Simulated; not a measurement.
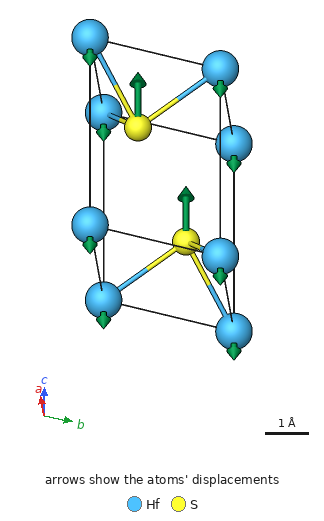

Phonons of solid HfS$_{2}$ relaxed at 18 GPa, at the zone centre. The optical levels lie at 199 (×2), 280 (×2), 359, 402 cm⁻¹. One mode is drawn. The green arrows are the displacements of the atoms (eigenvector over the root of the mass), of arbitrary overall length and sign. The picture is a ball-and-stick view of the cell of the calculation, seen from a free direction.

The calculation used an electronic-structure code, DFT PBEsol, scalar-relativistic, plane waves, PAW. (plane-wave cutoff 420 eV; k-point mesh 12 × 12 × 8; occupations fermi dirac; smearing width 0.15 eV; target pressure 18 GPa; no spin polarisation)

The frequencies depend somewhat on the k-mesh and the smearing.

> To which level does it belong?

The level at 359 cm⁻¹. This is the A₂u mode, optical level 3 of 4, counted from below, infrared-active by symmetry. The S sublattice moves against the Hf sublattice, along c; the kinetic energy is shared as S 74 %, Hf 26 %. In this calculation the crystal has no gap, so free carriers would screen its infrared response.

Run time: the PBEsol phonon run behind this took 3.3 min of wall time on one thread of Arm Neoverse V1, with a peak memory of 1.3 GiB. The command was `dft run input.yaml --threads 1 --pin off --max-ram 3072MiB --backend cpu --events-out ev --progress --plain --runs-dir out`. The host was shared with other jobs. The program was a development build.
